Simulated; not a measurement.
Structure data:

```
Sn O
1.0
     3.86817    0.00000    0.00000
     0.00000    3.86817    0.00000
     0.00000    0.00000    5.06728
Sn O
2 2
Direct
  0.50000 0.00000 0.22874
  0.00000 0.50000 0.77126
  0.50000 0.50000 0.96053
  0.00000 0.00000 0.00000
```

**What would you see if this were drawn?**

It has the composition SnO. The lattice is primitive orthorhombic and the space group Pmm2 (No. 25). The cell has 4 atoms, namely 2 Sn, 2 O. The Sn atoms are each bonded to four O at 2.16 to 2.36 Å. O bonds to four Sn in a distorted tetrahedral arrangement at 2.16 to 2.36 Å. The contacts within bonding distance build SnO layers parallel to (001).

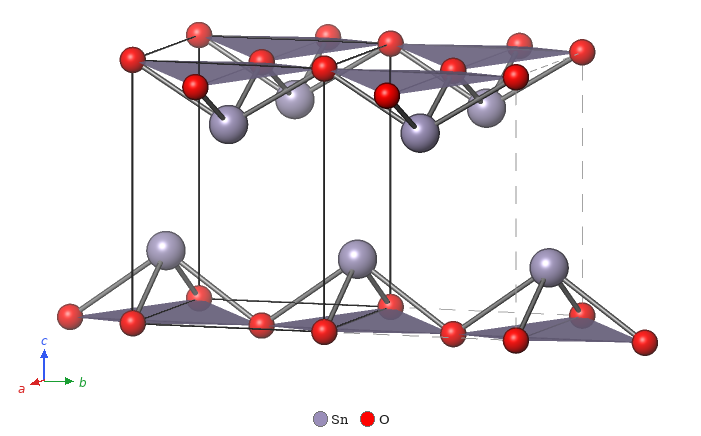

View slightly off an axis, drawn as a polyhedral model. A 1×2×1 array of cells is drawn; the conventional unit cell has the solid edges. Some neighbours outside the box are added. Colours: tin purple, oxygen red.

Origin of the cell: a structure as deposited in the Crystallography Open Database. The cell was then strained or its atoms displaced on purpose. It went into a calculation with the program.

At this level of theory the run's own cell isn't at rest (forces up to 1.3 eV/Å), so its distances can differ from those at equilibrium, the more so the softer the solid.

Cost: the PBE single point behind this (4 atoms in its input) needed 29 s (wall time) on 2 threads of Intel Xeon at 2.5 GHz (Skylake/Cascade Lake), with a peak memory of 0.53 GiB. Launch command: `dft run input.yaml --threads 2 --pin off --max-ram 5120MiB --backend cpu --events-out ev --progress --plain --runs-dir out`. The host was shared with other jobs. The program was a development build.
